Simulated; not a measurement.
# YCo₅: what the electrons do

Space group P6/mmm; the calculation finds a residual pressure of about −2 GPa at this fixed cell; spin-polarised. Net moment 7.2 μB in the 6-atom cell of the calculation; other magnetic orders weren't tried.

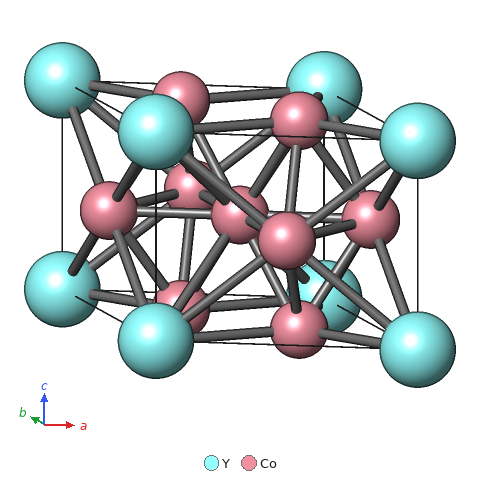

The conventional cell.

The calculation's input:

```
crystal:
  lattice:
    - [4.942, 0.0, 0.0]
    - [-2.471, 4.2798975455, 0.0]
    - [0.0, 0.0, 3.976]
  atoms:
    - { symbol: "Y", position: [0.0, 0.0, 0.0] }
    - { symbol: Co, position: [0.3333333333, 0.6666666667, 0.0], spin: 3.0 }
    - { symbol: Co, position: [0.6666666667, 0.3333333333, 0.0], spin: 3.0 }
    - { symbol: Co, position: [0.5, 0.0, 0.5], spin: 3.0 }
    - { symbol: Co, position: [0.5, 0.5, 0.5], spin: 3.0 }
    - { symbol: Co, position: [0.0, 0.5, 0.5], spin: 3.0 }
magnetization:
  spin_polarized: true
basis:
  ecutwfc: 420
  fft_grid_basis: typed
kpoints:
  mp_grid: { grid: [9, 9, 8] }
hamiltonian:
  xc: pbe
  pseudopotentials: { kind: paw }
scf:
  occupations: { method: gaussian, width: 0.05 }
output:
  forces: true
  stress: true
  eigenvalues: true
  bader: true
  write_density: true
  volumetric_format: npy
  populations: true
  elf: true
```

Launched as:

```sh
dft run input.yaml --threads 2 --pin off --max-ram 4096MiB --backend cpu --events-out ev --progress --plain --runs-dir out
```

The picture shows the conventional cell (a = 4.94 Å, b = 4.94 Å, c = 3.98 Å, α = 90.00°, β = 90.00°, γ = 120.00°).

Method: DFT PBE, scalar-relativistic, plane waves, PAW.

Core electrons are frozen (PAW), so the maps are meaningful between the atoms, not at the nuclei.

### 1. Bonding charge

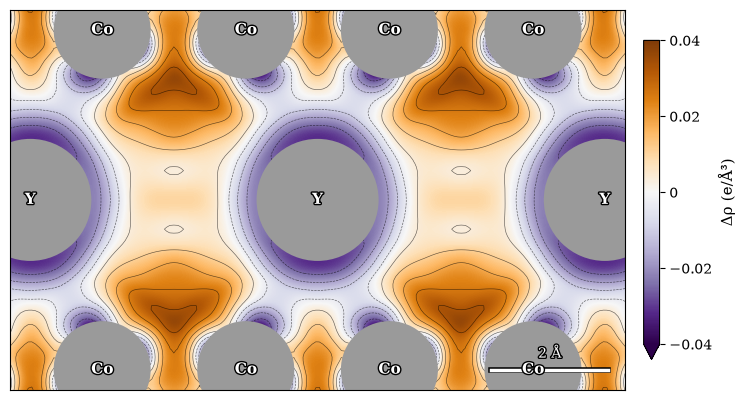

*Density of the crystal less the sum of free-atom densities: a map on the (011) plane of the conventional cell, with grey discs over the atomic cores. Cores are masked to 1.0 Å (Y) and 0.8 Å (Co).*

**Describe the bonding charge.**

Co–Co (2.45 Å): Δρ is +0.03 e/Å³ at the midpoint.
Co–Y (2.85 Å): Δρ is −0.008 e/Å³ at the midpoint (this contact isn't in the plane drawn).
Over the whole cell, outside the masked cores, the largest gain, 0.04 e/Å³, lies 1.4 Å from a cobalt nucleus, and the largest loss lies at the edge of the masked core of Y.
The rearranged charge, half the integral of |Δρ|, is about 0.11 e an atom.
Bader charges: Y +1.59 and Co −0.32 e. Among metals such charges hang on how the charge between the atoms is shared out.

### 2. States by energy

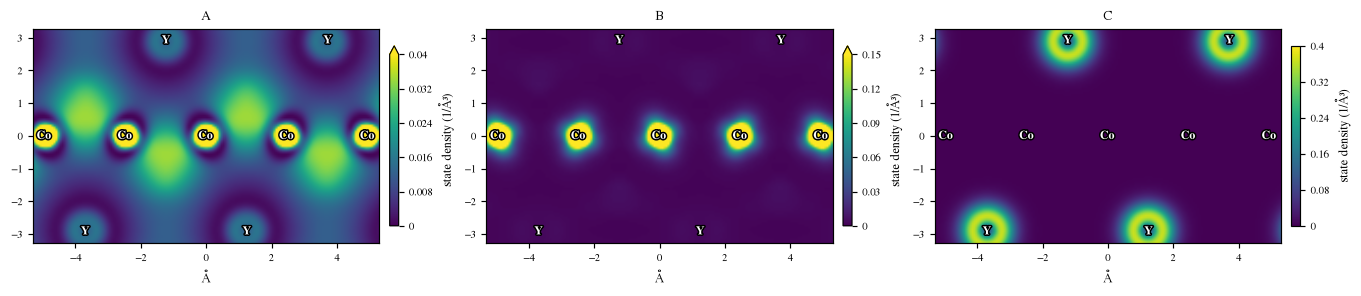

YCo₅: densities of the states in three energy windows, on the (101) plane of the conventional cell.

**The windows, about the Fermi level, are −22.15 to −21.81 eV, −7.9 to −5.3 eV and −0.25 to +0.25 eV. Which panel shows which?**

Panel A: −7.9 to −5.3 eV, the lower third of the occupied valence band, mainly Co 4s (75 %), Co 3d (10 %) and Y 5s (10 %).
Panel B: −0.25 to +0.25 eV, the states at the Fermi level, mainly Co 3d (90 %).
Panel C: −22.15 to −21.81 eV, a separate group of bands (semicore or deep states), mainly Y 4p (over 95 %).
The characters are Löwdin shares on a minimal set of atomic orbitals.

### 3. Change of volume

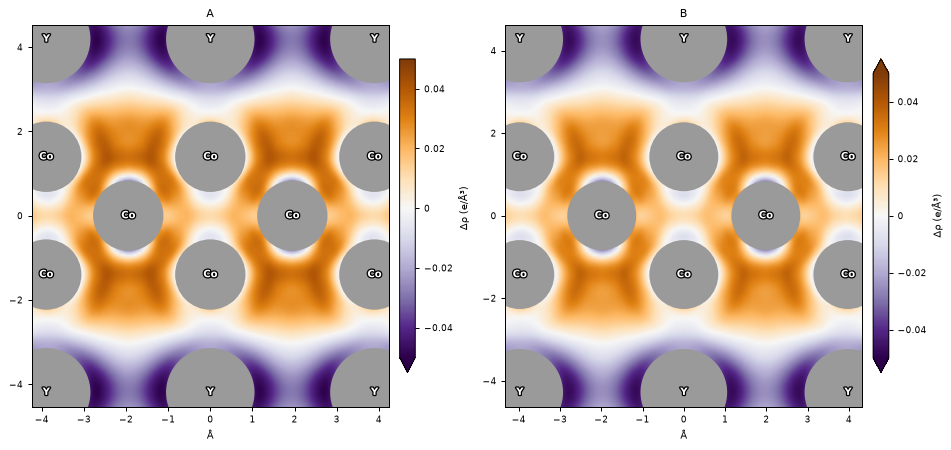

YCo₅: deformation density on the (110) plane of the conventional cell at two volumes, with the same fractional coordinates and one colour scale. Grey discs cover the cores. Panel A has 94 % of the volume of panel B.

**How do bonds, bonding charge and pressure respond to this change of volume?**

From B to A, Co–Co goes from 2.45 to 2.40 Å, and Δρ at its midpoint from +0.030 to +0.033 e/Å³.
- From B to A, Co–Y goes from 2.85 to 2.80 Å, and Δρ at its midpoint from −0.008 to −0.009 e/Å³.
- The pressure is −2.3 GPa in B and 7.5 GPa in A.
- The rearranged charge is 0.11 e an atom in B and 0.11 e in A.
- The net moment is 7.23 μB a cell in B and 6.87 μB in A.

### 4. Putting it together

The two pressures give a mean stiffness −ΔP/Δln V of about 158 GPa over this range, with the atoms held at their fractional positions.

Run times: 2.4 min (base cell), 65 s (state densities) and 2.2 min (scaled cell), on 2 threads of Intel(R) Xeon(R) Processor @ 2.50GHz (Skylake/Cascade Lake), with other jobs on the host.
